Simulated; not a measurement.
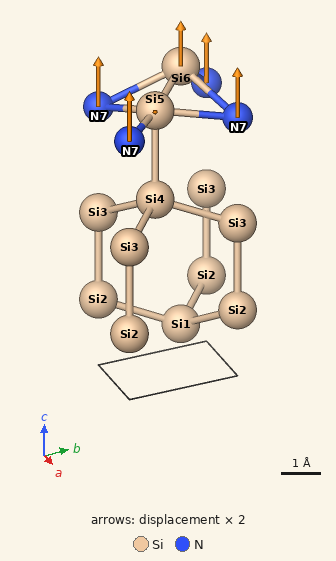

This is a constrained relaxation of a slab of composition Si₆N (cut from the Fd-3m phase). The starting structure is drawn; orange arrows show the displacements, 2 times their true length.

The picture is a ball-and-stick view of the cell of the calculation, outlined in the plane, without the vacuum, seen from a free direction.

Case: N put at a hollow Si-Si site. The slab is the (1 1 1) face of Si with N on it. 3 atoms are held fixed.

Theory: DFT PBEsol, scalar-relativistic, plane waves, PAW.

Input
```yaml
crystal:
  lattice:
    - [3.8417168278, 0.0, 0.0]
    - [-1.9208584139, 3.327024367, 0.0]
    - [0.0, 0.0, 26.0576844733]
  atoms:
    - { symbol: Si, position: [0.3333333333, 0.6666666667, 0.3261993601] }
    - { symbol: Si, position: [0.0, 0.0, 0.3562936366] }
    - { symbol: Si, position: [0.0, 0.0, 0.4465764664] }
    - { symbol: Si, position: [0.6666666667, 0.3333333333, 0.4759187077] }
    - { symbol: Si, position: [0.6666666667, 0.3333333333, 0.5684832977] }
    - { symbol: Si, position: [0.3333333333, 0.6666666667, 0.5943515468] }
    - { symbol: "N", position: [0.0, 0.0, 0.5567426794], spin: 3.0 }
basis:
  ecutwfc: 420
kpoints:
  mp_grid: { grid: [9, 9, 1] }
hamiltonian:
  xc: pbesol
scf:
  occupations: { method: gaussian, width: 0.05 }
output:
  forces: true
  eigenvalues: true
  populations: true
  write_density: true
  write_potential: true
  elf: true
  volumetric_format: npy
magnetization:
  spin_polarized: true
relax:
  adjacent_minimum: "off"
  f_tol: 0.03
  max_steps: 70
  constraints: [{ sites: [0, 1, 2] }]
efield:
  axis: 3
  dipole_correction: true
  ramp_width: 0.04
```

Run as
```bash
dft run input.yaml --threads 1 --pin off --max-ram 2560MiB --backend cpu --events-out ev --progress --plain --runs-dir out
```

> Describe the change and its energy.

The atom that moves furthest is N7 (0.68 Å along the normal (+c)). Largest moves by element: N 0.68 Å, Si 0.62 Å. The cell doesn't change. Among the contacts that change: Si5–Si6 2.318 → 2.599 Å, Si4–Si5 2.412 → 2.359 Å, Si6–N7 2.425 → 2.399 Å, Si5–N7 2.239 → 2.261 Å. Bond angles that change, for instance: Si5–Si6–Si5 111.9° → 95.3°. After 7 accepted moves (8 points after the start) the energy has fallen by 0.573 eV per cell of the calculation. The largest force component left free by the constraints goes from 1.1 to 0.003 eV/Å. The line search rejected the trial step at point 6 of the run, counted from 0. Cost: 5.3 min on 1 thread of Intel(R) Xeon(R) Processor @ 2.70GHz (shared host), peak memory 0.6 GiB.

Limits of the set-up: the periodic images lie only 3.8 Å apart, so the values are limited by the cell's size.
